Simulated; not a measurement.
# Ti10HO20: geometry relaxation (part 3 of 3)

The same run, continued: Ti10HO20 (defect cell, 31 atoms in the cell); DFT PBE, scalar-relativistic, plane waves, PAW, spin-polarised; cutoff 420 eV, 2×2×2 k-mesh, Gaussian smearing of 0.02 eV, collinear spins. The structure derives from a Materials Project entry. It belongs to a series of runs on one base structure; here: H_i, charge +0, atoms relaxed at the host's cell.

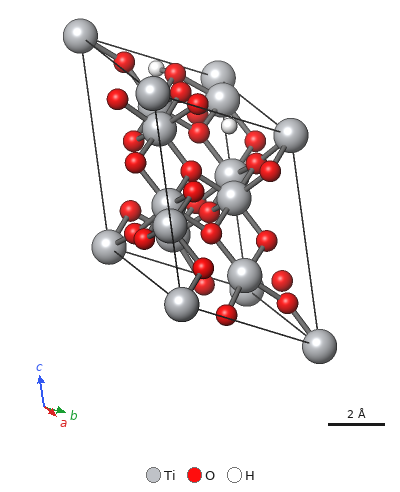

The geometry at step 7 of the log (ball-and-stick view of the cell of the calculation, seen slightly off an axis).

### Output, continued
```
  k-point 3 ↓: bands = ["-49.1354", "-49.1149", "-49.0733", "-49.0649", "-49.0602", "-49.0503", "-49.0469", "-49.0423", "-49.0317", "-49.0267", "-25.6030", "-25.5874", "-25.5692", "-25.5569", "-25.5461", "-25.4810", "-25.4657", "-25.4617", "-25.4493", "-25.3632", "-25.3589", "-25.3455", "-25.3394", "-25.3241", "-25.3195", "-25.3160", "-25.3060", "-25.3029", "-25.2981", "-25.2794", "-25.2522", "-25.2489", "-25.2468", "-25.2367", "-25.2296", "-25.2229", "-25.2182", "-25.2130", "-25.2057", "-25.2010", "-11.5306", "-10.2446", "-9.8112", "-9.7809", "-9.7631", "-9.6495", "-9.4829", "-9.4023", "-9.2011", "-9.1916", "-9.1750", "-9.1637", "-9.1248", "-9.1156", "-9.1124", "-9.0925", "-8.9355", "-8.9147", "-8.9023", "-8.8915", "1.0788", "2.4984", "2.5222", "2.5517", "2.5786", "2.8392", "2.8894", "2.9093", "2.9438", "3.2424", "3.2899", "3.3082", "3.3274", "3.3565", "3.4116", "3.4681", "3.4897", "3.5234", "3.5407", "3.5691", "3.6345", "3.7125", "3.7812", "3.8310", "3.9202", "4.1980", "4.2273", "4.2399", "4.4976", "4.6067", "4.6609", "4.7115", "4.8727", "4.9816", "5.0979", "5.1173", "5.1430", "5.2133", "5.3041", "5.3422", "5.4051", "5.4245", "5.4876", "5.5661", "5.8567", "5.8956", "5.9663", "6.0203", "6.0334", "6.1008", "6.2288", "6.3439", "6.4095", "6.4524", "6.5924", "6.6571", "6.6699", "6.7089", "6.7866", "6.8159", "9.5455", "10.0114", "10.1799", "10.2341", "10.2617", "10.3069", "10.3480", "10.4155", "10.4233", "10.4512", "10.5727", "10.7120", "10.7413", "10.7659", "10.8099", "10.8222", "10.8451", "10.8748", "10.9374", "11.0166", "11.0606", "11.3520", "11.3843", "11.4217", "11.4342", "11.5242", "11.5291", "11.5776", "11.6037", "11.7006", "11.9855", "12.3498"]
--- Relaxed structure (14 steps of the walk, 13 accepted, 0 SCFs on fresh bases) ---
  F+E_penalty+E_count = -36402.96397288 eV   max|allowed force component| = 6.393e-3 eV/Å
  atoms:
    - { symbol: Ti, position: [0.3993782667663159, 0.8015941009613208, 0.6013333278230923] }
    - { symbol: Ti, position: [-0.001071114633841397, 0.0011851633406919297, -0.00024593461101664305] }
    - { symbol: Ti, position: [0.19978409606623976, 0.39440088453277766, 0.7940666169140551] }
    - { symbol: Ti, position: [0.7984969241877271, 0.6001919857666542, 0.20219773394312074] }
    - { symbol: Ti, position: [0.5980678363339311, 0.2010997393534498, 0.4015534729365605] }
    - { symbol: Ti, position: [0.5037801539091876, 0.2574976121319059, 0.7525848163712318] }
    - { symbol: Ti, position: [0.09505818756204047, 0.44105471320601897, 0.1655822918636385] }
    - { symbol: Ti, position: [0.3097589423364059, 0.8704931431410282, 0.9505557234918662] }
    - { symbol: Ti, position: [0.8934220650502406, 0.04476179713254991, 0.3520874690672367] }
    - { symbol: Ti, position: [0.7005675396691644, 0.6534601563929857, 0.5516709675353321] }
    - { symbol: O, position: [0.4944829294216899, 0.044950093705798354, 0.5439999982416471] }
    - { symbol: O, position: [0.10451764834358834, 0.25473745913380663, 0.9526485750404455] }
    - { symbol: O, position: [0.30409385921104154, 0.650069389829323, 0.7555071583161109] }
    - { symbol: O, position: [0.9019975023723317, 0.845284559959605, 0.1459763050736509] }
    - { symbol: O, position: [0.6973414981176225, 0.4443839816091687, 0.34524507473977795] }
    - { symbol: O, position: [0.3992193509786749, 0.596861891159757, 0.3922867792734791] }
    - { symbol: O, position: [1.0006707708708067, 0.8008073255009687, 0.7941243554100763] }
    - { symbol: O, position: [0.19941541173020255, 0.19676982647586477, 0.5953768879194674] }
    - { symbol: O, position: [0.7978662992386977, 0.3935286904659558, 0.9974247039486412] }
    - { symbol: O, position: [0.5924580721573587, 0.985313335452631, 0.19518123346554103] }
    - { symbol: O, position: [0.4991216057055186, 0.4607356382774853, 0.9603940141186386] }
    - { symbol: O, position: [0.09782074816306464, 0.6548663289661255, 0.36486590050439643] }
    - { symbol: O, position: [0.3010011842773292, 0.06455188614548961, 0.15818007197552927] }
    - { symbol: O, position: [0.8969045765741241, 0.25671298847988216, 0.5567886476254851] }
    - { symbol: O, position: [0.6990356785638382, 0.8600348895272703, 0.7580398252765548] }
    - { symbol: O, position: [0.8000389825329288, 0.8083599337363856, 0.4099821414391567] }
    - { symbol: O, position: [0.4017292319866782, 0.013817954007669248, 0.8098155432952124] }
    - { symbol: O, position: [0.6094511169542711, 0.4141562546785599, 0.6163868179836943] }
    - { symbol: O, position: [0.15304238224182598, 0.6041912580229387, -0.011083860703231557] }
    - { symbol: O, position: [-0.005802202937069421, 0.20582844673378187, 0.21074407555639338] }
    - { symbol: H, position: [0.9990465221480672, 0.5665989241721536, 0.9015124612642176] }
--- Löwdin populations: 31 sites ---
  site symbol       q [e]    m [muB]
     0     Ti     10.6478     0.0366
     1     Ti     10.6518     0.0405
     2     Ti     10.6509     0.0807
     3     Ti     10.6594     0.0576
     4     Ti     10.6564     0.0537
     5     Ti     10.6624     0.0661
     6     Ti     10.6612     0.0555
     7     Ti     10.6616     0.0594
     8     Ti     10.6567     0.0712
     9     Ti     10.6571     0.0579
    10      O      6.6452    -0.0038
    11      O      6.6587    -0.0056
    12      O      6.6593    -0.0055
    13      O      6.6567    -0.0042
    14      O      6.6454    -0.0053
    15      O      6.6487    -0.0030
    16      O      6.6638    -0.0027
    17      O      6.6290    -0.0057
    18      O      6.6668    -0.0037
    19      O      6.6446    -0.0044
    20      O      6.6461    -0.0052
    21      O      6.6469    -0.0031
    22      O      6.6450    -0.0033
    23      O      6.6582    -0.0054
    24      O      6.6508    -0.0024
    25      O      6.6310    -0.0052
    26      O      6.6184    -0.0053
    27      O      6.6603    -0.0042
    28      O      6.7016    -0.0011
    29      O      6.6217    -0.0053
    30      H      0.6130     0.0003
  spilling = 0.003418 (of n_electrons = 241.000000)
```

### File populations.tsv
```
# site	symbol	l	j	q_up	q_dn
# orbitals = lowdin
# n_electrons = 241.000000
# spilling = 0.003418
0	Ti	0_3S	-	0.965920	0.965937
0	Ti	0_4S	-	0.214141	0.213865
0	Ti	1_3P	-	2.993268	2.993272
0	Ti	2_3D	-	1.168838	1.132522
1	Ti	0_3S	-	0.966066	0.966086
1	Ti	0_4S	-	0.215014	0.214717
1	Ti	1_3P	-	2.993318	2.993319
1	Ti	2_3D	-	1.171742	1.131505
2	Ti	0_3S	-	0.967211	0.967242
2	Ti	0_4S	-	0.214127	0.213561
2	Ti	1_3P	-	2.992750	2.992755
2	Ti	2_3D	-	1.191740	1.111521
3	Ti	0_3S	-	0.965680	0.965707
3	Ti	0_4S	-	0.215659	0.215249
3	Ti	1_3P	-	2.993302	2.993304
3	Ti	2_3D	-	1.183868	1.126655
4	Ti	0_3S	-	0.965834	0.965858
4	Ti	0_4S	-	0.215017	0.214613
4	Ti	1_3P	-	2.993225	2.993230
4	Ti	2_3D	-	1.180977	1.127644
5	Ti	0_3S	-	0.965226	0.965258
5	Ti	0_4S	-	0.215220	0.214756
5	Ti	1_3P	-	2.993158	2.993155
5	Ti	2_3D	-	1.190655	1.124973
6	Ti	0_3S	-	0.965199	0.965234
6	Ti	0_4S	-	0.214129	0.213723
6	Ti	1_3P	-	2.992899	2.992899
6	Ti	2_3D	-	1.186121	1.130951
7	Ti	0_3S	-	0.965060	0.965095
7	Ti	0_4S	-	0.214222	0.213802
7	Ti	1_3P	-	2.992906	2.992908
7	Ti	2_3D	-	1.188303	1.129326
8	Ti	0_3S	-	0.965330	0.965361
8	Ti	0_4S	-	0.214931	0.214422
8	Ti	1_3P	-	2.993119	2.993117
8	Ti	2_3D	-	1.190589	1.119877
9	Ti	0_3S	-	0.965596	0.965624
9	Ti	0_4S	-	0.215573	0.215186
9	Ti	1_3P	-	2.993219	2.993221
9	Ti	2_3D	-	1.183082	1.125567
10	O	0_2S	-	0.877536	0.877586
10	O	1_2P	-	2.443157	2.446931
11	O	0_2S	-	0.879276	0.879404
11	O	1_2P	-	2.447249	2.452738
12	O	0_2S	-	0.879308	0.879443
12	O	1_2P	-	2.447592	2.452966
13	O	0_2S	-	0.879335	0.879434
13	O	1_2P	-	2.446871	2.451019
14	O	0_2S	-	0.877564	0.877698
14	O	1_2P	-	2.442494	2.447652
15	O	0_2S	-	0.876503	0.876579
15	O	1_2P	-	2.446351	2.449260
16	O	0_2S	-	0.877896	0.877992
16	O	1_2P	-	2.452651	2.455218
17	O	0_2S	-	0.875659	0.875810
17	O	1_2P	-	2.435990	2.441559
18	O	0_2S	-	0.877713	0.877791
18	O	1_2P	-	2.453834	2.457443
19	O	0_2S	-	0.875827	0.875930
19	O	1_2P	-	2.444290	2.448573
20	O	0_2S	-	0.877718	0.877865
20	O	1_2P	-	2.442721	2.447762
21	O	0_2S	-	0.877367	0.877449
21	O	1_2P	-	2.444490	2.447549
22	O	0_2S	-	0.877219	0.877291
22	O	1_2P	-	2.443628	2.446895
23	O	0_2S	-	0.878538	0.878679
23	O	1_2P	-	2.447892	2.453108
24	O	0_2S	-	0.878171	0.878179
24	O	1_2P	-	2.446022	2.448423
25	O	0_2S	-	0.873954	0.874095
25	O	1_2P	-	2.438939	2.443992
26	O	0_2S	-	0.872299	0.872451
26	O	1_2P	-	2.434233	2.439402
27	O	0_2S	-	0.877002	0.877112
27	O	1_2P	-	2.451081	2.455137
28	O	0_2S	-	0.842842	0.842902
28	O	1_2P	-	2.507407	2.508424
29	O	0_2S	-	0.872844	0.872974
29	O	1_2P	-	2.435348	2.440500
30	H	0_1S	-	0.306647	0.306382
```

### Trajectory as extended XYZ (Å, eV, eV/Å), 3 of the 14 frames kept, from step=1 to step=14
```
31
Lattice="-1.8996 -5.6988 4.8489 -5.6988 1.8996 -4.8489 5.6988 -1.8996 -4.8489" Properties=species:S:1:pos:R:3:forces:R:3 step=1 energy=-36400.32292
Ti   -1.8996   -1.8996   -4.8489   -0.1083  -0.0218  -0.0991
Ti    0.0000    0.0000    0.0000   -0.2250  -0.1542  -0.5804
Ti    1.8996   -1.8996   -4.8489   -0.1787   0.0764   0.5437
Ti   -3.7992   -3.7992    0.0000    0.5045   0.0849  -0.6618
Ti    0.0000   -3.7992    0.0000    0.0762   0.0862   0.0677
Ti    1.8996   -3.7992   -2.4244    0.1821   0.8835   0.3370
Ti   -1.8996    0.0000   -2.4244    0.5983  -0.7298  -0.0484
Ti    0.0000   -1.8996   -7.2733   -0.8959  -0.7176  -0.0399
Ti    0.0000   -5.6988    2.4244    0.1001  -0.0420  -0.3090
Ti   -1.8996   -3.7992   -2.4244   -0.0163   0.4567   0.0985
O     1.8996   -3.7992   -0.4220    0.0314  -0.0084   0.0346
O     3.7992   -1.8996   -5.2709   -0.2100  -0.0012  -0.2304
O     0.0000   -1.8996   -5.2709    0.2267  -0.0113  -0.0602
O    -5.6663   -3.8623   -0.4038   -0.6189   0.2442  -0.0181
O    -1.8996   -3.7992   -0.4220   -0.0708  -0.0549  -0.0417
O    -1.8996   -1.8996   -2.8465   -0.0666   0.1621   0.2148
O    -1.8318   -5.7182   -2.8921    0.1781   0.4412   0.5468
O     1.8996   -1.8996   -2.8465   -0.0072   0.1235  -0.2495
O     1.8663   -5.6574   -2.8477   -0.4490  -0.8691   0.1965
O    -5.6988   -1.8996   -2.8465    0.0330  -0.0503   0.0993
O     1.8996   -3.7992   -4.4268   -0.0035   0.0827  -0.2221
O    -1.8996    0.0000   -4.4268    0.1261   0.1300   0.2660
O     0.0000   -1.8996    0.4220   -0.0864  -0.0558  -0.1373
O     0.0000   -5.6988    0.4220    0.0062  -0.1103   0.0073
O    -1.8996   -3.7992   -4.4268    0.0377  -0.1148  -0.0091
O    -3.7992   -3.7992   -2.0024    0.1439  -0.0767  -0.0543
O     3.7992   -3.7992   -2.0024    0.0189   0.0623  -0.0907
O     0.0000   -3.7992   -2.0024   -0.1367  -0.0777  -0.1040
O    -3.8264    0.0631   -2.0676    0.7319   0.1821   0.0878
O     0.0000    0.0000   -2.0024   -0.0722   0.1489  -0.0292
H     0.0908   -6.0221   -3.1665    0.1508  -0.0689   0.4852
31
Lattice="-1.8996 -5.6988 4.8489 -5.6988 1.8996 -4.8489 5.6988 -1.8996 -4.8489" Properties=species:S:1:pos:R:3:forces:R:3 step=7 energy=-36402.63430
Ti   -1.9097   -1.9077   -4.9031    0.0734  -0.0114  -0.0539
Ti   -0.0117    0.0251   -0.0158   -0.1338  -0.0177  -0.0273
Ti    1.9005   -1.8894   -4.8277   -0.0059  -0.0501   0.2490
Ti   -3.8139   -3.7959   -0.0306   -0.0001   0.0384   0.1890
Ti   -0.0127   -3.7751   -0.0198    0.0447  -0.0336   0.2018
Ti    1.8403   -3.7793   -2.4392    0.1669  -0.0925  -0.0649
Ti   -1.7443   -0.0806   -2.4949    0.3756  -0.1394   0.2908
Ti   -0.0782   -1.8757   -7.3278   -0.4420  -0.2105   0.1090
Ti    0.0482   -5.6607    2.3977    0.1068  -0.0155  -0.1602
Ti   -1.9021   -3.8056   -2.4287   -0.1934   0.1217  -0.0133
O     1.8962   -3.7602   -0.4486   -0.0405  -0.0194  -0.0323
O     3.7912   -1.9255   -5.3477    0.0412  -0.0053  -0.0188
O     0.0145   -1.9315   -5.3232    0.0340  -0.0201  -0.0584
O    -5.7151   -3.8132   -0.4517   -0.0524   0.0260   0.0861
O    -1.9105   -3.8001   -0.4160    0.0288   0.0031  -0.0337
O    -1.9312   -1.8929   -2.8570   -0.0285  -0.1043   0.0083
O    -1.9857   -5.6781   -2.8862    0.1840   0.0285   0.0360
O     1.8847   -1.8850   -2.8770    0.0333   0.0196   0.0723
O     1.6665   -5.7303   -2.8249    0.3362   0.2957  -0.3538
O    -5.6231   -1.8602   -2.8629    0.0051  -0.0396  -0.0063
O     1.9143   -3.8029   -4.4406   -0.0090  -0.0820   0.0020
O    -1.8430   -0.0104   -4.4631   -0.0167   0.0602  -0.0006
O    -0.0284   -1.8774    0.3834    0.0337   0.0457  -0.0075
O     0.0070   -5.6852    0.4018    0.0273   0.0855  -0.0219
O    -1.9102   -3.7784   -4.4463    0.0004  -0.1110   0.0177
O    -3.8020   -3.7921   -2.0076    0.0346   0.0108  -0.0276
O     3.7701   -3.8334   -2.0495    0.0010  -0.0177  -0.0122
O    -0.0278   -3.7483   -2.0190   -0.0233  -0.0883  -0.0709
O    -3.8198    0.2547   -2.0551    0.5238   0.3593  -0.7113
O     0.0344    0.0749   -2.0728   -0.2061  -0.0498   0.0069
H     0.4364   -6.4617   -2.4152   -0.8985   0.0144   0.4072
31
Lattice="-1.8996 -5.6988 4.8489 -5.6988 1.8996 -4.8489 5.6988 -1.8996 -4.8489" Properties=species:S:1:pos:R:3:forces:R:3 step=14 energy=-36402.96397
Ti   -1.8999   -1.8956   -4.8661    0.0011  -0.0028  -0.0031
Ti   -0.0061    0.0088   -0.0097   -0.0004   0.0031  -0.0024
Ti    1.8981   -1.8977   -4.7940    0.0016  -0.0003   0.0017
Ti   -3.7849   -3.7944   -0.0189    0.0000   0.0010   0.0008
Ti    0.0063   -3.7891   -0.0222   -0.0015  -0.0005   0.0016
Ti    1.8644   -3.8114   -2.4550    0.0036   0.0014  -0.0029
Ti   -1.7504   -0.0184   -2.4806    0.0026   0.0004   0.0064
Ti   -0.1322   -1.9173   -7.3281   -0.0044  -0.0031   0.0031
Ti    0.0542   -5.6752    2.4078   -0.0029   0.0012   0.0000
Ti   -1.9109   -3.7990   -2.4466   -0.0012   0.0011   0.0014
O     1.9047   -3.7660   -0.4581    0.0018   0.0000   0.0000
O     3.7787   -1.9214   -5.3477    0.0000  -0.0001  -0.0042
O     0.0232   -1.9333   -5.3409   -0.0005  -0.0003  -0.0019
O    -5.6987   -3.8119   -0.4328    0.0002  -0.0013   0.0010
O    -1.8896   -3.7857   -0.4475   -0.0008   0.0001   0.0019
O    -1.9242   -1.8865   -2.8605    0.0005  -0.0032  -0.0019
O    -1.9390   -5.6899   -2.8815   -0.0031  -0.0011  -0.0017
O     1.8928   -1.8936   -2.8741    0.0006  -0.0006  -0.0016
O     1.9259   -5.6940   -2.8758    0.0029   0.0011  -0.0054
O    -5.6282   -1.8754   -2.8513    0.0010   0.0027   0.0004
O     1.8993   -3.7935   -4.4707   -0.0006  -0.0039   0.0008
O    -1.8385   -0.0066   -4.4702   -0.0005   0.0026  -0.0012
O    -0.0382   -1.8932    0.3795    0.0002  -0.0012   0.0013
O     0.0063   -5.6813    0.4044    0.0014   0.0031  -0.0006
O    -1.9091   -3.7899   -4.4563   -0.0010  -0.0005  -0.0018
O    -3.7900   -3.8025   -2.0283    0.0030   0.0003   0.0030
O     3.7731   -3.8015   -2.0458    0.0012   0.0020   0.0011
O    -0.0052   -3.8573   -2.0418   -0.0036   0.0001   0.0002
O    -3.7970    0.2966   -2.1338    0.0000   0.0006  -0.0004
O     0.0390    0.0237   -2.0480   -0.0007   0.0001   0.0005
H     0.0108   -6.3296   -2.2744   -0.0005  -0.0024   0.0040
```

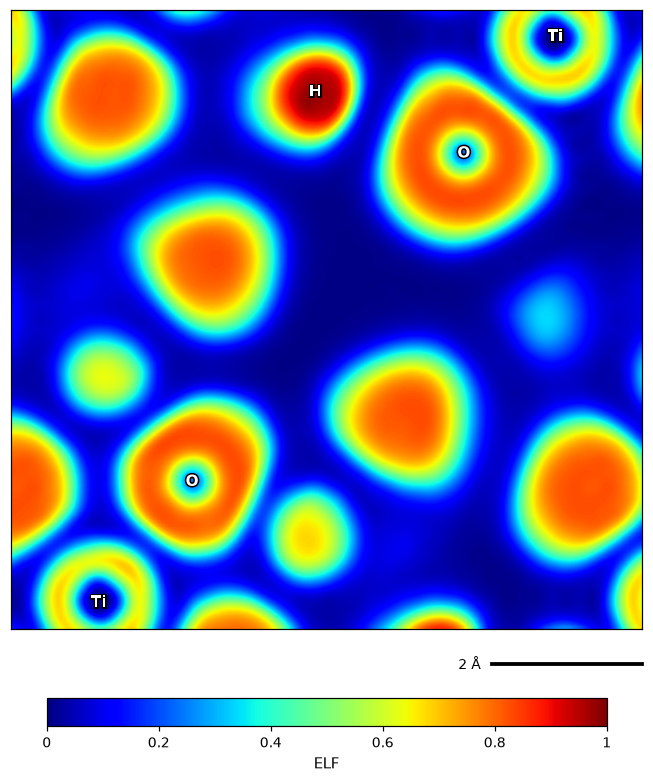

Electron localisation function on the (100) plane of the calculation cell. Ti–O (1.98 Å): the ELF is about 0.20 at the midpoint (no shared pair; the contact is polar). Ti–O (2.04 Å): the ELF is about 0.20 at the midpoint; no shared pair; the contact is polar. The strong features right at Ti lie inside the PAW spheres (semicore, d or f shells) and say nothing about bonding. The fields are those of the smooth PAW valence density.

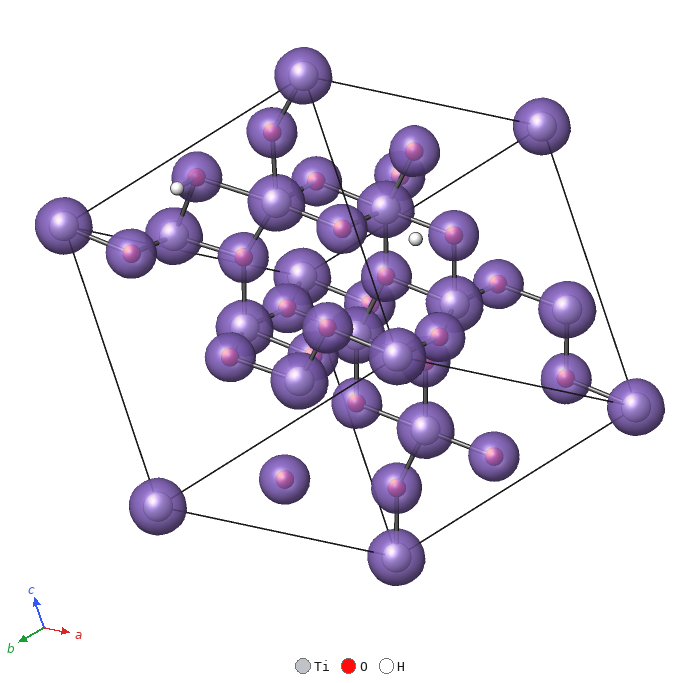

Isosurface of the valence electron density at 1.5 e/Å³ (purple), seen at an oblique angle. Sticks mark near contacts. The outline is the calculation cell. At this value the density breaks into separate islands; it holds about 65 % of the electrons treated as valence (semicore included). It is pinched off along the Ti–O (1.84 Å), Ti–O (1.90 Å) and Ti–O (1.94 Å) contacts. On the grid the lowest density along these lines, outside the cores, is 2.1 e/Å³ (O–H, 0.98 Å), 0.94 e/Å³ (Ti–O, 1.84 Å), 0.81 e/Å³ (Ti–O, 1.90 Å) and 0.73 e/Å³ (Ti–O, 1.94 Å).

### Summary

```tsv
quantity	value
outcome	converged
electrons treated	241
free energy	−36402.9640 eV
Fermi energy	9.942 eV
gap on the k-point mesh	none (metallic)
net moment of the cell	0.50 μB
integrated absolute moment	0.65 μB
final volume	349.94 Å³
largest force (length of the vector) at the end	0.007 eV/Å
wall time	4 min (CPU time 31 min)
peak memory	2.1 GiB
```

### Remarks

The k-point mesh may be coarse for a cell of this size, so the results may not be converged.

Hardware used: 8 threads of Arm Neoverse V2. The machine was shared, and the program was a development build.
